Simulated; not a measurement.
**Geometry relaxation of C (part 2 of 2)**

Continued. System: C (slab, 4 atoms in the cell). Method: DFT PBE+D3(BJ), scalar-relativistic, plane waves, PAW, PAW set soft_1, no spin polarisation; cutoff 420 eV, 15×15×1 k-mesh, Gaussian smearing of 0.1 eV. The structure derives from an entry of the Crystallography Open Database. The input holds or restrains some coordinates.

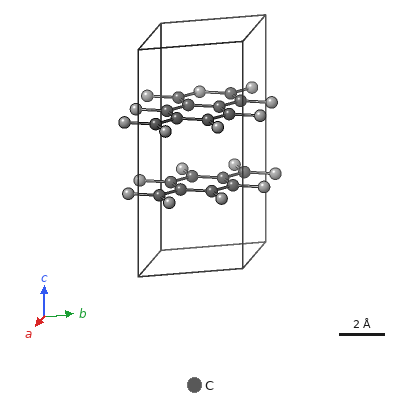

**Figure 1.** The geometry at step 2 of the log (ball-and-stick view of the 2 × 2 repeat of the cell, with the vacuum cut short, seen slightly off an axis; neighbours outside the cell are drawn fainter).

What the program printed, continued:
```
SCF iter   1: F=—  HF=-1004.215915 eV  |F-HF|=—  |Δ(HF+E_count)|=         —  Δρ=6.20e-7  dr2=7.67e-11  ethr=1.00e-12  p=-0.000 e·Å  D=-3.49e-7 V/Å  ΔV_dip=0.00 eV  dr2_dipole=2.23e-13  V_vac-E_F(+/−)=4.27/4.27 eV  ⟨swp⟩=2.6  Hψ=6435  notcnv=0
efield: sawtooth ramp at fractional position 0.8341 (handed on by an earlier solve), width 0.0400; the density the first Hamiltonian is built on has a dipole p = -0.000 e·Å; the dipole correction subtracts the counter field D = -3.49e-7 V/Å, which shifts the + side's vacuum level by +0.00 eV against the − side's; the planar-averaged density in the ramp window peaks in size at 2.0e-7 e/Å³
preconditioner: auto → none  [insulator: Δε(μ)=0.321 eV  Ē_g=14.936 eV  σ=0.100 eV  W_gap=0.98  n_scr=10 (ndim 8)  ℏωp=15.5 eV  f_vac=0.593  D(μ)=0.02/eV (n_scr^D=0)  ε∞_Penn≈2.1]
SCF iter   2: F=-1004.215915 eV  HF=-1004.215915 eV  |F-HF|=3.69e-10  |Δ(HF+E_count)|=   4.63e-7  Δρ=2.96e-7  dr2=3.95e-11  ethr=1.00e-12  p=-0.000 e·Å  D=-8.17e-7 V/Å  ΔV_dip=0.00 eV  dr2_dipole=7.23e-12  V_vac-E_F(+/−)=4.27/4.27 eV  ⟨swp⟩=6.0  Hψ=6531  notcnv=0
SCF 4 converged in 2 iterations: F = -1004.215915 eV  dr2 = 3.95e-11
relax step   4: F+E_penalty+E_count = -1004.21591501 eV  Δ(F+E_penalty+E_count) = +4.547e-11 eV  max|allowed force component| = 1.342e-3 eV/Å  Δτ_max = 0.0000 Å  (2 SCF iters, accepted)
SCF iter   1: F=—  HF=-1004.216163 eV  |F-HF|=—  |Δ(HF+E_count)|=         —  Δρ=9.69e-4  dr2=7.83e-4  ethr=4.88e-5  p=-0.000 e·Å  D=-6.96e-7 V/Å  ΔV_dip=0.00 eV  dr2_dipole=2.43e-5  V_vac-E_F(+/−)=4.27/4.27 eV  ⟨swp⟩=2.2  Hψ=4428  notcnv=0
efield: sawtooth ramp at fractional position 0.8341 (handed on by an earlier solve), width 0.0400; the density the first Hamiltonian is built on has a dipole p = -0.000 e·Å; the dipole correction subtracts the counter field D = -6.96e-7 V/Å, which shifts the + side's vacuum level by +0.00 eV against the − side's; the planar-averaged density in the ramp window peaks in size at 1.3e-7 e/Å³
preconditioner: auto → none  [insulator: Δε(μ)=0.325 eV  Ē_g=14.939 eV  σ=0.100 eV  W_gap=0.98  n_scr=10 (ndim 8)  ℏωp=15.5 eV  f_vac=0.593  D(μ)=0.01/eV (n_scr^D=0)  ε∞_Penn≈2.1]
SCF iter   2: F=—  HF=-1004.216026 eV  |F-HF|=—  |Δ(HF+E_count)|=   1.36e-4  Δρ=3.30e-4  dr2=4.43e-4  ethr=4.90e-6  p=0.002 e·Å  D=4.88e-3 V/Å  ΔV_dip=-0.09 eV  dr2_dipole=1.58e-4  V_vac-E_F(+/−)=4.21/4.29 eV  ⟨swp⟩=2.0  Hψ=2807  notcnv=0
SCF iter   3: F=—  HF=-1004.215981 eV  |F-HF|=—  |Δ(HF+E_count)|=   4.54e-5  Δρ=3.09e-4  dr2=2.89e-4  ethr=2.77e-6  p=-0.001 e·Å  D=-2.37e-3 V/Å  ΔV_dip=0.04 eV  dr2_dipole=9.66e-5  V_vac-E_F(+/−)=4.29/4.25 eV  ⟨swp⟩=2.0  Hψ=1766  notcnv=0
SCF iter   4: F=—  HF=-1004.215927 eV  |F-HF|=—  |Δ(HF+E_count)|=   5.34e-5  Δρ=1.78e-4  dr2=2.83e-5  ethr=1.81e-6  p=-0.000 e·Å  D=-2.82e-4 V/Å  ΔV_dip=0.00 eV  dr2_dipole=4.08e-6  V_vac-E_F(+/−)=4.27/4.27 eV  ⟨swp⟩=1.4  Hψ=1399  notcnv=0
SCF iter   5: F=—  HF=-1004.215920 eV  |F-HF|=—  |Δ(HF+E_count)|=   7.03e-6  Δρ=6.67e-5  dr2=2.55e-6  ethr=1.77e-7  p=-0.000 e·Å  D=-1.39e-4 V/Å  ΔV_dip=0.00 eV  dr2_dipole=4.31e-7  V_vac-E_F(+/−)=4.27/4.27 eV  ⟨swp⟩=2.3  Hψ=1800  notcnv=0
SCF iter   6: F=—  HF=-1004.215919 eV  |F-HF|=—  |Δ(HF+E_count)|=   9.52e-7  Δρ=1.60e-5  dr2=8.97e-8  ethr=1.60e-8  p=-0.000 e·Å  D=-4.44e-5 V/Å  ΔV_dip=0.00 eV  dr2_dipole=1.11e-8  V_vac-E_F(+/−)=4.27/4.27 eV  ⟨swp⟩=2.2  Hψ=1985  notcnv=0
SCF iter   7: F=-1004.215919 eV  HF=-1004.215919 eV  |F-HF|=1.30e-10  |Δ(HF+E_count)|=   3.08e-8  Δρ=2.05e-6  dr2=1.51e-9  ethr=5.62e-11  p=-0.000 e·Å  D=-4.23e-6 V/Å  ΔV_dip=0.00 eV  dr2_dipole=1.82e-10  V_vac-E_F(+/−)=4.27/4.27 eV  ⟨swp⟩=4.6  Hψ=6814  notcnv=0
SCF 5 converged in 7 iterations: F = -1004.215919 eV  dr2 = 1.51e-9
  greatest PAW one-centre occupation: 0.673 electrons in one spin orbital (limit 2), on the C atom at site 1 (counted from 0), in its partial waves of l = 0
relax step   5: F+E_penalty+E_count = -1004.21591949 eV  Δ(F+E_penalty+E_count) = -4.477e-6 eV  max|allowed force component| = 9.358e-4 eV/Å  Δτ_max = 0.0065 Å  (7 SCF iters, accepted)
```

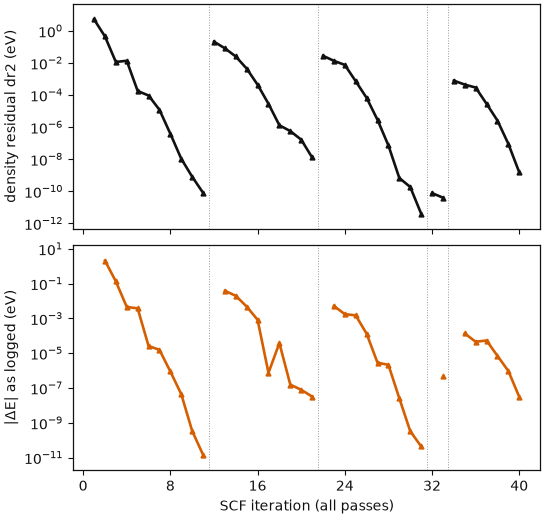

**Figure 2.** Convergence of the self-consistent field: density residual dr2 and size of the energy change against the SCF iteration. The dotted lines part the SCF passes of the relaxation: geometry steps, rejected trials and re-solves on a re-selected basis. The 5 passes take 2 to 11 iterations each, 40 in all.

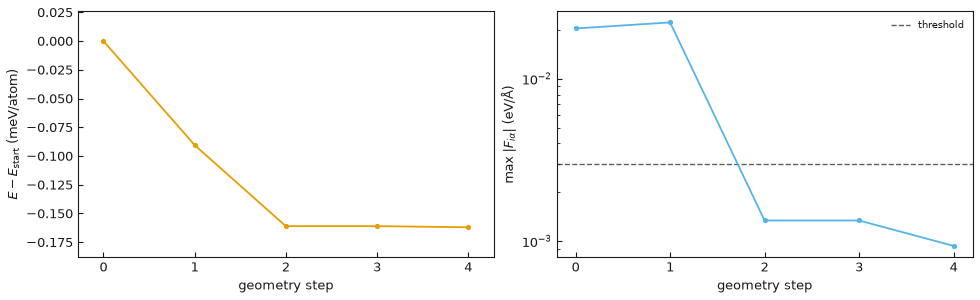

**Figure 3.** Progress of the restrained relaxation, step by step (the first geometry is step 0 here and step 1 in the log).

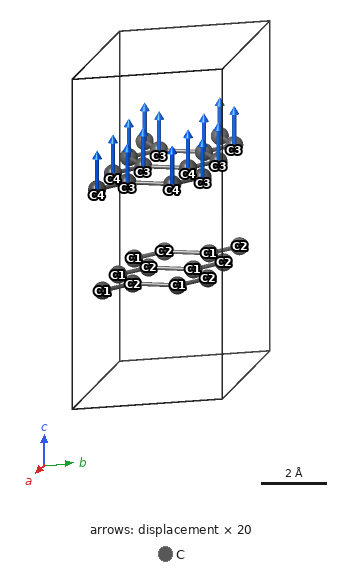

**Figure 4.** The starting structure with the displacements as blue arrows, magnified 20 times (ball-and-stick view of the 3 × 2 repeat of the cell, with the vacuum cut short, seen slightly off an axis). The largest move is that of C3, 0.062 Å. The cell doesn't change. After 4 geometry steps the energy has fallen by 0.2 meV per atom. Largest force component: 0.02 eV/Å at the start, 0.00094 eV/Å at the end. (Atoms are counted from 1 in the order of the input.)

```
SCF converged after 7 iterations
Free energy (F): -1004.215919 eV
Harris-Foulkes:  -1004.215919 eV  (|F-HF|=1.30e-10)
Internal energy: -1004.215847 eV  (E = F + TS)
E sigma→0 (E₀):  -1004.215883 eV
Entropy (-TS):   -0.000072 eV (-0.018 meV/atom)
Fermi energy:    0.057266 eV
Dipole field:    D = 0.000022 V/Å  (p = 0.000011 e·Å, saw-weighted, corrected)
Work function:   Φ+ = 4.2715 eV   Φ− = 4.2719 eV
Levels:          The Fermi level and band energies are counted from a zero that moves with the ramp; work functions are not
--- Per-component energies (eV) ---
  E_band       = -145.326342
  E_kinetic    = 353.974881
  E_local      = -5976.081553  (includes V_loc(G=0)·N_el)
  E_nonlocal   = 93.740899
  E_hartree    = 2822.820949
  E_xc         = -187.789615
  E_vxc        = -231.242569  (∫ρ·V_xc dr)
  E_paw        = -400.389573  (= ΣΔE_a)
  E_vpaw       = -31.359774  (= ΣTr[D̂ρ^β])
  E_aug_tail   = 0.000065  (compensation charges beyond the density's cutoff)
  E_efield     = 0.000000  (sawtooth field / dipole correction)
  E_vefield    = -0.000011  (∫n·V_field dr)
  E_ewald      = 2289.978012
  E_disp       = -0.469913  (pairwise vdW)
  E_smearing   = -0.000072  (= −TS)
  E_closure    = -0.000000  (closes the sum)
  Σ components = -1004.215919   (vs F -1004.215919, Δ=0.00e0)
--- Forces (eV/Å), atoms counted from 1 ---
  atom   1  C     -0.00710357     0.00129236     0.00093577
  atom   2  C     -0.00710449    -0.00129301    -0.00114519
  atom   3  C      0.00710514    -0.00129973     0.00014158
  atom   4  C      0.00710271     0.00130042     0.00004405
  max |Σ_I F_I| component: 2.38e-5 eV/Å
--- Band table (eV; the first three rows and the last of 113) ---
  k-point 0: bands = ["-19.5211", "-19.4015", "-7.9711", "-7.1320", "-2.9755", "-2.9751", "-2.9686", "-2.9683", "3.4432", "3.9051", "4.8067", "6.5886"]
  k-point 1: bands = ["-19.4158", "-19.2969", "-7.8439", "-7.0081", "-3.4023", "-3.3921", "-3.1979", "-3.1907", "3.5847", "4.0478", "4.9496", "6.7301"]
  k-point 2: bands = ["-19.1005", "-18.9840", "-7.4644", "-6.6387", "-4.5354", "-4.5167", "-3.7626", "-3.7545", "4.0091", "4.4754", "5.3784", "7.1219"]
  k-point 112: bands = ["-15.1488", "-15.0635", "-12.0393", "-11.9736", "-6.6104", "-6.5922", "-3.0607", "-2.5280", "2.2350", "2.7105", "7.9154", "8.0026"]
--- Relaxed structure (5 steps of the walk, 5 accepted, 0 SCFs on fresh bases) ---
  F+E_penalty+E_count = -1004.21591949 eV   max|allowed force component| = 9.358e-4 eV/Å
  atoms:
    - { symbol: C, position: [0.6666666667, 0.33333333330000003, 0.25713833174032924] }
    - { symbol: C, position: [0.33333333330000003, 0.6666666667, 0.25714188160000007] }
    - { symbol: C, position: [0.6666666667000001, 0.6666666667, 0.4545954117875095] }
    - { symbol: C, position: [1.0000000000000002, 0.33333333330000003, 0.45459557828077385] }
```

Trajectory as extended XYZ (Å, eV, eV/Å), 5 frames, from step=1 to step=5:
```
4
Lattice="2.4657 0.0000 0.0000 -1.2328 2.1353 0.0000 0.0000 0.0000 17.5001" Properties=species:S:1:pos:R:3:forces:R:3 step=1 energy=-1004.21527
C     1.2328    0.7118    4.5005   -0.0090   0.0014  -0.0183
C     0.0000    1.4235    4.5000   -0.0090  -0.0014  -0.0031
C     0.8219    1.4235    7.8931    0.0090  -0.0014   0.0204
C     2.0547    0.7118    7.8937    0.0090   0.0014   0.0010
4
Lattice="2.4657 0.0000 0.0000 -1.2328 2.1353 0.0000 0.0000 0.0000 17.5001" Properties=species:S:1:pos:R:3:forces:R:3 step=2 energy=-1004.21563
C     1.2328    0.7118    4.4990   -0.0060   0.0011   0.0222
C     0.0000    1.4235    4.5000   -0.0060  -0.0012  -0.0101
C     0.8219    1.4235    8.0004    0.0060  -0.0012  -0.0090
C     2.0547    0.7118    8.0002    0.0060   0.0012  -0.0031
4
Lattice="2.4657 0.0000 0.0000 -1.2328 2.1353 0.0000 0.0000 0.0000 17.5001" Properties=species:S:1:pos:R:3:forces:R:3 step=3 energy=-1004.21591
C     1.2328    0.7118    4.5001   -0.0069   0.0013  -0.0012
C     0.0000    1.4235    4.5000   -0.0069  -0.0013   0.0028
C     0.8219    1.4235    7.9619    0.0069  -0.0013  -0.0013
C     2.0547    0.7118    7.9619    0.0069   0.0013  -0.0003
4
Lattice="2.4657 0.0000 0.0000 -1.2328 2.1353 0.0000 0.0000 0.0000 17.5001" Properties=species:S:1:pos:R:3:forces:R:3 step=4 energy=-1004.21591
C     1.2328    0.7118    4.5001   -0.0069   0.0013  -0.0012
C     0.0000    1.4235    4.5000   -0.0069  -0.0013   0.0028
C     0.8219    1.4235    7.9619    0.0069  -0.0013  -0.0013
C     2.0547    0.7118    7.9619    0.0069   0.0013  -0.0003
4
Lattice="2.4657 0.0000 0.0000 -1.2328 2.1353 0.0000 0.0000 0.0000 17.5001" Properties=species:S:1:pos:R:3:forces:R:3 step=5 energy=-1004.21592
C     1.2328    0.7118    4.4999   -0.0071   0.0013   0.0009
C     0.0000    1.4235    4.5000   -0.0071  -0.0013  -0.0011
C     0.8219    1.4235    7.9554    0.0071  -0.0013   0.0001
C     2.0547    0.7118    7.9555    0.0071   0.0013   0.0000
```

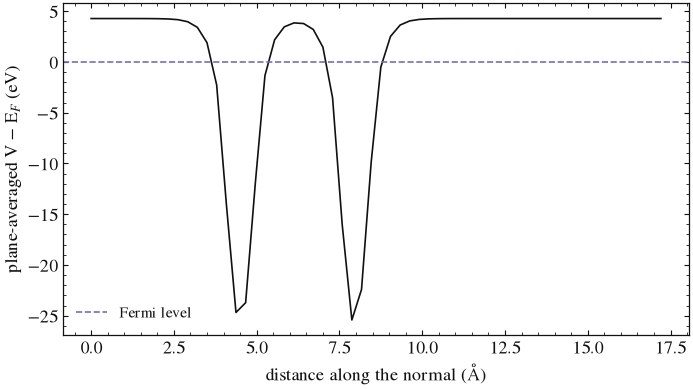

**Figure 5.** Plane average of the electrostatic potential energy of an electron across the cell, from the Fermi level. The vacuum level lies 4.27 eV above the Fermi level.

This output came from the following input.

The input:
```yaml
crystal:
  lattice:
    - [2.4656524413, 0.0, 0.0]
    - [-1.2328262206, 2.1353176511, 0.0]
    - [0.0, 0.0, 17.5000663888]
  atoms:
    - { symbol: C, position: [0.6666666667, 0.3333333333, 0.2571677171] }
    - { symbol: C, position: [0.3333333333, 0.6666666667, 0.2571418816] }
    - { symbol: C, position: [0.6666666667, 0.6666666667, 0.4510313323] }
    - { symbol: C, position: [1.0, 0.3333333333, 0.4510644639] }
basis:
  ecutwfc: 420
kpoints:
  mp_grid: { grid: [15, 15, 1] }
hamiltonian:
  xc: pbe
  pseudopotentials: { kind: paw, paw: { folder: soft_1 } }
  dispersion: d3bj
scf:
  occupations: { method: gaussian, width: 0.1 }
output:
  forces: true
  eigenvalues: true
relax:
  adjacent_minimum: "off"
  f_tol: 0.003
  max_steps: 20
  constraints: [{ site: 1 }, { sites: [0, 2, 3], fix: xy }]
efield:
  axis: 3
  dipole_correction: true
  ramp_width: 0.04
```

Launched with:
```bash
dft run input.yaml --threads 1 --pin off --max-ram 3072MiB --backend cpu --events-out ev --progress --plain --runs-dir out
```

Results in brief:

```csv
quantity,value
outcome,converged under the restraints of the input
electrons treated,16
free energy,−1004.2159 eV
"vacuum level above the Fermi level, top face",4.27 eV
"vacuum level above the Fermi level, bottom face",4.27 eV
Fermi energy,0.057 eV
gap on the k-point mesh,0.32 eV
final volume,92.14 Å³
vacuum level above the Fermi level (upper face),4.27 eV
"largest force (length of the vector) at the end, held atoms and coordinates included",0.007 eV/Å
hardware,"1 thread of Intel Xeon (Sapphire Rapids), 32 GiB of memory available, shared host"
wall time,51 s
peak memory,0.51 GiB
```
